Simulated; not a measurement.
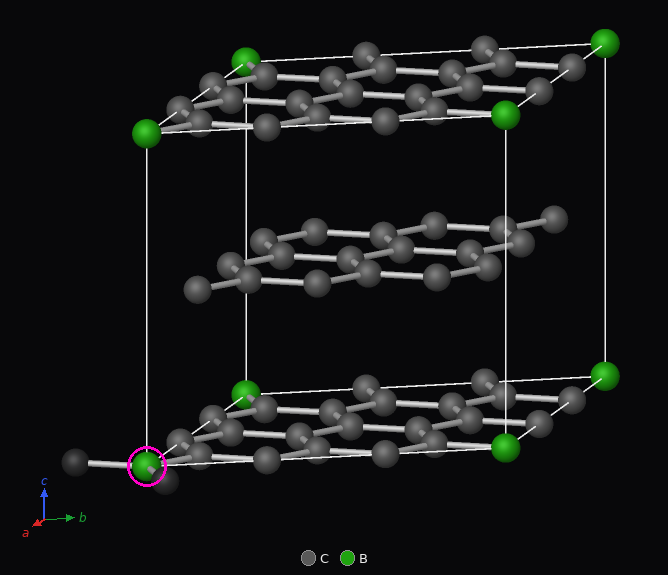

Ball-and-stick drawing of the structure, looking slightly off an axis. Lines trace the edges of the simulation cell. The neighbours of the ringed atom that lie outside the box are added in fainter colours.

The composition is BC₃₅.

Q: Does the bonding give isolated units, chains, sheets or a framework?

A: The bonds build C and BC17 layers parallel to (001).

Q: What element is marked by the ring, and how is it coordinated?

A: It is the only boron atom in the cell, bonded to three C in a trigonal planar arrangement.

The initial geometry was a structure as deposited in the Crystallography Open Database, repeated into a supercell with a point defect put in. The atoms were relaxed in a fixed cell with DFT, PBE, plane-wave PAW, scalar-relativistic.

The run behind this (36 atoms in its input) took 2.2 min of wall time on one thread of Arm Neoverse V1, with a peak memory of 0.65 GiB. The host was shared with other jobs. The program was a development build.
